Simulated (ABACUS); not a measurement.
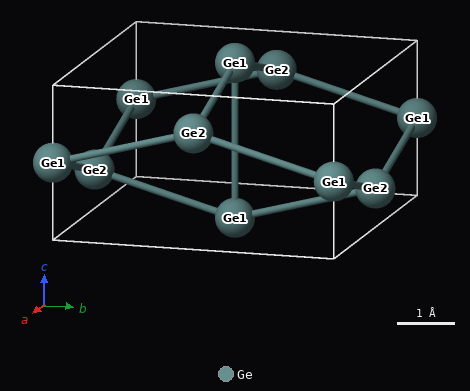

*The structure (ball-and-stick view of the cell 2 times as large as that of the calculation, set on its symmetry axes, seen slightly off an axis; atoms are numbered from 1 in the order of the input).*

Near neighbours in the crystal (not all of them lie inside the picture): Ge has 6 Ge at 2.67 to 2.79 Å.

## Electronic-structure run of Ge

- system: Ge (I4₁/amd, 2 atoms in the cell)
- method: Kohn-Sham DFT of a periodic cell, BP86, GBRV ultrasoft 1.5 PBE, no spin polarisation (ABACUS 3.10.1)

The structure derives from a Materials Project entry. It belongs to a series of runs on one base structure; here: bands on the converged density.

### The input
```
INPUT_PARAMETERS
suffix              Ge
calculation         nscf
basis_type          pw
pseudo_dir          ./
symmetry            -1
dft_functional      GGA_X_B88+GGA_C_P86
ecutwfc             40.0
pseudo_rcut         10
nspin               1
nbands              24
ks_solver           dav
smearing_method     fd
smearing_sigma      0.00367493
scf_thr             1e-08
scf_nmax            100
mixing_type         broyden
mixing_beta         0.7
ecutrho             320.0
init_chg            file
pw_diag_thr         1e-07
out_band            1
kpar                4
```

### File STRU
```
ATOMIC_SPECIES
Ge 72.6300 ge_pbe_v1.4.uspp.F.UPF

LATTICE_CONSTANT
1.8897261246

LATTICE_VECTORS
-2.5744897190 2.5744897190 1.3974126432
2.5744897190 -2.5744897190 1.3974126432
2.5744897190 2.5744897190 -1.3974126432

ATOMIC_POSITIONS
Direct

Ge
0.0
2
0.5000000000 0.5000000000 0.0000000000 1 1 1
0.2500000000 0.7500000000 0.5000000000 1 1 1
```

### File KPT
```
K_POINTS
11
Line
0.00000000 0.00000000 0.00000000 10 // G
0.00000000 0.00000000 0.50000000 10 // X
-0.50000000 0.50000000 0.50000000 10 // M
0.00000000 0.00000000 0.00000000 10 // G
0.32365581 0.32365581 -0.32365581 10 // Z
0.25000000 0.25000000 0.25000000 10 // P
0.00000000 0.50000000 0.00000000 10 // N
-0.32365581 0.67634419 0.32365581 10 // Z1
-0.50000000 0.50000000 0.50000000 1 // M
0.00000000 0.00000000 0.50000000 10 // X
0.25000000 0.25000000 0.25000000 1 // P
```

Launched with:
```bash
OMP_NUM_THREADS=1 mpirun -np 4 abacus > log
```

### Output
```
ABACUS v3.10.1

               Atomic-orbital Based Ab-initio Computation at UStc

 ------------------------------------------------------------------------------------

 READING GENERAL INFORMATION
                           global_out_dir = OUT.Ge/
                           global_in_card = INPUT
                               pseudo_dir = ./
                              orbital_dir =
                                    DSIZE = 4
                                    GSIZE = 1

 READING UNITCELL INFORMATION
                                    ntype = 1
                  lattice constant (Bohr) = 1.88973
              lattice constant (Angstrom) = 1

 READING ATOM TYPE 1
                               atom label = Ge
                      L=0, number of zeta = 1
                      L=1, number of zeta = 1
                      L=2, number of zeta = 1
             number of atom for this type = 2

                        TOTAL ATOM NUMBER = 2
DIRECT COORDINATES
    atom                   x                   y                   z     mag                  vx                  vy                  vz
taud_Ge1            0.5000000000        0.5000000000        0.0000000000  0.0000        0.0000000000        0.0000000000        0.0000000000
taud_Ge2            0.2500000000        0.7500000000        0.5000000000  0.0000        0.0000000000        0.0000000000        0.0000000000

                          Volume (Bohr^3) = 250.014
                             Volume (A^3) = 37.0481

 Lattice vectors: (Cartesian coordinate: in unit of a_0)
             -2.57449            +2.57449            +1.39741
             +2.57449            -2.57449            +1.39741
             +2.57449            +2.57449            -1.39741
 Reciprocal vectors: (Cartesian coordinate: in unit of 2 pi/a_0)
                   +0           +0.194213           +0.357804
            +0.194213                  +0           +0.357804
            +0.194213           +0.194213                  +0
 The esolver type has been set to : ksdft_pw

                PAO radial cut off (Bohr) = 10

 Read in pseudopotential file is ge_pbe_v1.4.uspp.F.UPF
                     pseudopotential type = US
          exchange-correlation functional = PBE
                 nonlocal core correction = 1
                        valence electrons = 14
                                     lmax = 2
                           number of zeta = 3
                     number of projectors = 6
                           L of projector = 0
                           L of projector = 0
                           L of projector = 1
                           L of projector = 1
                           L of projector = 2
                           L of projector = 2
 XC functional updated to : GGA_X_B88+GGA_C_P86
          exchange-correlation functional = GGA_X_B88+GGA_C_P86
     initial pseudo atomic orbital number = 18

 SETUP THE ELECTRONS NUMBER
            electron number of element Ge = 14
      total electron number of element Ge = 28
            AUTOSET number of electrons:  = 28
                           occupied bands = 14
                                   NBANDS = 24
                                   NLOCAL = 18

%%%%%%%%%%%%%%%%%%%%%%%%%%%%%%%%%%%%%%%%%%%%%%%%%%%%%%%%%%%%%%%%%%%%%%%%%%%%%%%%%%%%%%%%%%%%%%%%%%%%%%%%%%
 Warning: the number of valence electrons in pseudopotential > 4 for Ge: [Ar] 3d10 4s2 4p2
 Pseudopotentials with additional electrons can yield (more) accurate outcomes, but may be less efficient.
 If you're confident that your chosen pseudopotential is appropriate, you can safely ignore this warning.
%%%%%%%%%%%%%%%%%%%%%%%%%%%%%%%%%%%%%%%%%%%%%%%%%%%%%%%%%%%%%%%%%%%%%%%%%%%%%%%%%%%%%%%%%%%%%%%%%%%%%%%%%%

 SETUP THE PLANE WAVE BASIS
 energy cutoff for charge/potential (unit:Ry) = 160
            fft grid for charge/potential = [ 30, 30, 30 ]
                        fft grid division = [ 1, 1, 1 ]
        big fft grid for charge/potential = [ 45, 45, 45 ]
                                     nbxx = 91125
                                     nrxx = 27000

 SETUP PLANE WAVES FOR CHARGE/POTENTIAL
                    number of plane waves = 8571
                         number of sticks = 457

 PARALLEL PW FOR CHARGE/POTENTIAL
     PROC   COLUMNS(POT)             PW
        1            457           8571
 --------------- sum -------------------
        1            457           8571
                            number of |g| = 556
                                  max |g| = 14.468
                                  min |g| = 0

 energy cutoff for dense charge/potential (unit:Ry) = 320
      fft grid for dense charge/potential = [ 45, 45, 45 ]
                                     nrxx = 91125

 SETUP PLANE WAVES FOR dense CHARGE/POTENTIAL
                    number of plane waves = 24087
                         number of sticks = 917

 PARALLEL PW FOR dense CHARGE/POTENTIAL
     PROC   COLUMNS(POT)             PW
        1            917          24087
 --------------- sum -------------------
        1            917          24087
                            number of |g| = 1414
                                  max |g| = 28.9422
                                  min |g| = 0

----------- Double Check Mixing Parameters Begin ------------
mixing_type: broyden
mixing_beta: 0.7
mixing_gg0: 1
mixing_gg0_min: 0.1
mixing_ndim: 8
----------- Double Check Mixing Parameters End ------------

 SETUP K-POINTS
                                    nspin = 1
                                   nkstot = 92
K-POINTS DIRECT COORDINATES
 KPOINTS    DIRECT_X    DIRECT_Y    DIRECT_Z  WEIGHT
       1  0.00000000  0.00000000  0.00000000  1.0000
       2  0.00000000  0.00000000  0.05000000  1.0000
       3  0.00000000  0.00000000  0.10000000  1.0000
       4  0.00000000  0.00000000  0.15000000  1.0000
       5  0.00000000  0.00000000  0.20000000  1.0000
       6  0.00000000  0.00000000  0.25000000  1.0000
       7  0.00000000  0.00000000  0.30000000  1.0000
       8  0.00000000  0.00000000  0.35000000  1.0000
       9  0.00000000  0.00000000  0.40000000  1.0000
      10  0.00000000  0.00000000  0.45000000  1.0000
      11  0.00000000  0.00000000  0.50000000  1.0000
      12 -0.05000000  0.05000000  0.50000000  1.0000
      13 -0.10000000  0.10000000  0.50000000  1.0000
      14 -0.15000000  0.15000000  0.50000000  1.0000
      15 -0.20000000  0.20000000  0.50000000  1.0000
      16 -0.25000000  0.25000000  0.50000000  1.0000
      17 -0.30000000  0.30000000  0.50000000  1.0000
      18 -0.35000000  0.35000000  0.50000000  1.0000
      19 -0.40000000  0.40000000  0.50000000  1.0000
      20 -0.45000000  0.45000000  0.50000000  1.0000
      21 -0.50000000  0.50000000  0.50000000  1.0000
      22 -0.45000000  0.45000000  0.45000000  1.0000
      23 -0.40000000  0.40000000  0.40000000  1.0000
      24 -0.35000000  0.35000000  0.35000000  1.0000
      25 -0.30000000  0.30000000  0.30000000  1.0000
      26 -0.25000000  0.25000000  0.25000000  1.0000
      27 -0.20000000  0.20000000  0.20000000  1.0000
      28 -0.15000000  0.15000000  0.15000000  1.0000
      29 -0.10000000  0.10000000  0.10000000  1.0000
      30 -0.05000000  0.05000000  0.05000000  1.0000
[... 62 further k points ...]

           k-point number in this process = 23
       minimum distributed K point number = 23

[... K-POINTS CARTESIAN COORDINATES: 23 rows ...]

[... K-POINTS DIRECT COORDINATES: 23 rows ...]

 SETUP PLANE WAVES FOR WAVE FUNCTIONS
     energy cutoff for wavefunc (unit:Ry) = 40
              fft grid for wave functions = [ 30, 30, 30 ]
                    number of plane waves = 1445
                         number of sticks = 143

 PARALLEL PW FOR WAVE FUNCTIONS
     PROC   COLUMNS(POT)             PW
        1            143           1445
 --------------- sum -------------------
        1            143           1445

 SETUP NONLOCAL PSEUDOPOTENTIALS IN PLANE WAVE BASIS
 Ge non-local projectors:
 projector 1 L=0
 projector 2 L=0
 projector 3 L=1
 projector 4 L=1
 projector 5 L=2
 projector 6 L=2
      TOTAL NUMBER OF NONLOCAL PROJECTORS = 36

 Init Non-Local PseudoPotential table :
 Init Non-Local-Pseudopotential done.

                                     npwx = 1109

 Make real space PAO into reciprocal space.
       max mesh points in Pseudopotential = 695
     dq(describe PAO in reciprocal space) = 0.01
                                    max q = 763

 number of pseudo atomic orbitals for Ge is 3
WARNING: norm of atomic wavefunction # 3 of atomic type Ge is 0.999782, renormalized

 -------------------------------------------
 NONSELF-CONSISTENT
 -------------------------------------------
                                 init_chg = file
 try to read charge from file
 Read in the charge density: OUT.Ge//Ge-CHARGE-DENSITY.restart

 PW ALGORITHM --------------- ION=   1  ELEC=   1--------------------------------
 k(1/92) Iter steps (avg)=12 threshold=1e-07
 k(2/92) Iter steps (avg)=14 threshold=1e-07
 k(3/92) Iter steps (avg)=14 threshold=1e-07
 k(4/92) Iter steps (avg)=14 threshold=1e-07
 k(5/92) Iter steps (avg)=12 threshold=1e-07
 k(6/92) Iter steps (avg)=12 threshold=1e-07
 k(7/92) Iter steps (avg)=11 threshold=1e-07
 k(8/92) Iter steps (avg)=12 threshold=1e-07
 k(9/92) Iter steps (avg)=12 threshold=1e-07
 k(10/92) Iter steps (avg)=14 threshold=1e-07
 k(11/92) Iter steps (avg)=13 threshold=1e-07
 k(12/92) Iter steps (avg)=14 threshold=1e-07
 k(13/92) Iter steps (avg)=13 threshold=1e-07
 k(14/92) Iter steps (avg)=14 threshold=1e-07
 k(15/92) Iter steps (avg)=13 threshold=1e-07
 k(16/92) Iter steps (avg)=13 threshold=1e-07
 k(17/92) Iter steps (avg)=12 threshold=1e-07
 k(18/92) Iter steps (avg)=12 threshold=1e-07
 k(19/92) Iter steps (avg)=13 threshold=1e-07
 k(20/92) Iter steps (avg)=13 threshold=1e-07
 k(21/92) Iter steps (avg)=14 threshold=1e-07
 k(22/92) Iter steps (avg)=15 threshold=1e-07
 k(23/92) Iter steps (avg)=15 threshold=1e-07
[... levels at 23 k points of this process ...]

 Density error is 0.00000000000
                          Error Threshold = 1.00000000000e-07
----------------------------------------------------------
     Energy           Rydberg                 eV
----------------------------------------------------------
 E_KohnSham     -428.0214650578      -5823.5307910946
 E_KS(sigma->0) -428.0213399620      -5823.5290890783
 E_Harris       -428.0214650578      -5823.5307910946
 E_band         -17.0012965201       -231.3145060613
 E_one_elec     -230.9743187069      -3142.5668260820
 E_Hartree      144.2209048019       1962.2260760219
 E_xc           -117.1849318556      -1594.3827929778
 E_Ewald        -224.0828691056      -3048.8038440240
 E_entropy(-TS) -0.0002501917        -0.0034040326
 E_descf        0.0000000000         0.0000000000
 E_exx          0.0000000000         0.0000000000
 E_Fermi        0.7717247356         10.4998536914
----------------------------------------------------------

 charge density convergence is achieved
 final etot is -5823.5307911 eV
 EFERMI = 10.499853691 eV

 STATE ENERGY(eV) AND OCCUPATIONS    NSPIN == 1
 1/23 kpoint (Cartesian) = 0.0000 0.0000 0.0000 (1109 pws)
       1       -13.8191      0.0217391
       2       -13.7715      0.0217391
       3       -13.7425      0.0217391
       4       -13.7392      0.0217391
       5       -13.6343      0.0217391
       6       -13.6343      0.0217391
       7       -13.6279      0.0217391
       8       -13.6279      0.0217391
       9       -13.5685      0.0217391
      10       -13.5026      0.0217391
      11       -2.33502      0.0217391
      12        6.80547      0.0217391
      13        8.63673      0.0217391
      14        8.63673      0.0217391
      15        14.4289    1.62015e-36
      16        18.5100    5.78040e-72
      17        18.5100    5.77757e-72
      18        19.0388    1.47486e-76
      19        19.2418    2.54266e-78
      20        22.5338        0.00000
      21        23.5154        0.00000
      22        24.6734        0.00000
      23        25.7815        0.00000
      24        25.7815        0.00000

 2/23 kpoint (Cartesian) = 0.0097107 0.0097107 0.0000 (1089 pws)
       1       -13.8177      0.0217391
       2       -13.7718      0.0217391
       3       -13.7413      0.0217391
       4       -13.7400      0.0217391
       5       -13.6349      0.0217391
       6       -13.6336      0.0217391
       7       -13.6276      0.0217391
       8       -13.6275      0.0217391
       9       -13.5694      0.0217391
      10       -13.5040      0.0217391
      11       -2.30749      0.0217391
      12        6.52001      0.0217391
      13        8.66700      0.0217391
      14        8.85990      0.0217391
      15        14.5698    9.67872e-38
      16        18.1012    2.05426e-68
      17        18.3551    1.28086e-70
      18        19.2152    4.33403e-78
      19        19.2267    3.44493e-78
      20        22.7349        0.00000
      21        23.5083        0.00000
      22        24.4973        0.00000
      23        25.8630        0.00000
      24        25.9836        0.00000

 3/23 kpoint (Cartesian) = 0.019421 0.019421 0.0000 (1082 pws)
       1       -13.8137      0.0217391
       2       -13.7725      0.0217391
       3       -13.7424      0.0217391
       4       -13.7377      0.0217391
       5       -13.6368      0.0217391
       6       -13.6316      0.0217391
       7       -13.6266      0.0217391
       8       -13.6260      0.0217391
       9       -13.5718      0.0217391
      10       -13.5081      0.0217391
      11       -2.22490      0.0217391
      12        5.89853      0.0217391
      13        8.75769      0.0217391
      14        9.30241      0.0217391
      15        14.9844    2.42457e-41
      16        17.3903    3.07231e-62
      17        17.9400    5.15894e-67
      18        19.1404    1.93371e-77
      19        19.3422    3.41854e-79
      20        23.2794        0.00000
      21        23.4457        0.00000
      22        24.1621        0.00000
      23        26.1023        0.00000
      24        26.3022        0.00000

 4/23 kpoint (Cartesian) = 0.029132 0.029132 0.0000 (1076 pws)
       1       -13.8071      0.0217391
       2       -13.7735      0.0217391
       3       -13.7460      0.0217391
       4       -13.7319      0.0217391
       5       -13.6399      0.0217391
       6       -13.6286      0.0217391
       7       -13.6251      0.0217391
       8       -13.6236      0.0217391
       9       -13.5757      0.0217391
      10       -13.5147      0.0217391
      11       -2.08731      0.0217391
      12        5.16763      0.0217391
      13        8.90848      0.0217391
      14        9.76210      0.0217391
      15        15.6478    4.19472e-47
      16        16.6035    2.09631e-55
      17        17.3635    5.25355e-62
      18        19.0309    1.72862e-76
      19        19.3040    7.33762e-79
      20        23.3047        0.00000
      21        23.8199        0.00000
      22        24.0432        0.00000
      23        26.4856        0.00000
      24        26.8725        0.00000

 5/23 kpoint (Cartesian) = 0.038843 0.038843 0.0000 (1072 pws)
       1       -13.7981      0.0217391
       2       -13.7748      0.0217391
       3       -13.7503      0.0217391
       4       -13.7240      0.0217391
       5       -13.6445      0.0217391
       6       -13.6250      0.0217391
       7       -13.6234      0.0217391
       8       -13.6204      0.0217391
       9       -13.5810      0.0217391
      10       -13.5233      0.0217391
      11       -1.89478      0.0217391
      12        4.40875      0.0217391
      13        9.11887      0.0217391
      14        10.1952      0.0216901
      15        15.8001    1.99381e-48
      16        16.5212    1.08721e-54
      17        16.7077    2.60737e-56
      18        18.9035    2.20985e-75
      19        19.1795    8.84279e-78
      20        23.1223        0.00000
      21        23.5094        0.00000
      22        24.9237        0.00000
      23        26.9957        0.00000
      24        27.5173        0.00000

 6/23 kpoint (Cartesian) = 0.048553 0.048553 0.0000 (1076 pws)
       1       -13.7869      0.0217391
       2       -13.7759      0.0217391
       3       -13.7550      0.0217391
       4       -13.7143      0.0217391
       5       -13.6508      0.0217391
       6       -13.6222      0.0217391
       7       -13.6212      0.0217391
       8       -13.6162      0.0217391
       9       -13.5874      0.0217391
      10       -13.5333      0.0217391
      11       -1.64748      0.0217391
      12        3.65551      0.0217391
      13        9.38812      0.0217391
      14        10.6090     0.00220339
      15        15.0079    1.51724e-41
      16        16.0246    2.23771e-50
      17        17.5618    9.95259e-64
      18        18.7744    2.91914e-74
      19        19.0211    2.10063e-76
      20        22.9370        0.00000
      21        23.2426        0.00000
      22        25.8641        0.00000
      23        27.6154        0.00000
      24        28.1038        0.00000

[... levels at 17 further k points ...]

 --------------------------------------------
 !FINAL_ETOT_IS -5823.530791094583 eV
 --------------------------------------------

 Output bands in file: OUT.Ge/BANDS_1.dat
```

### Summary

```csv
quantity,value
outcome,converged
space group (tolerance 0.01 Å),I4₁/amd (141)
electrons treated,28
Fermi energy of the self-consistent step,10.988 eV
hardware,"4 threads of Intel Xeon @ 2.90GHz (Ice Lake), 16 GiB of memory available, shared host"
wall time,4.6 s (CPU time 18 s)
peak memory,0.56 GiB
```
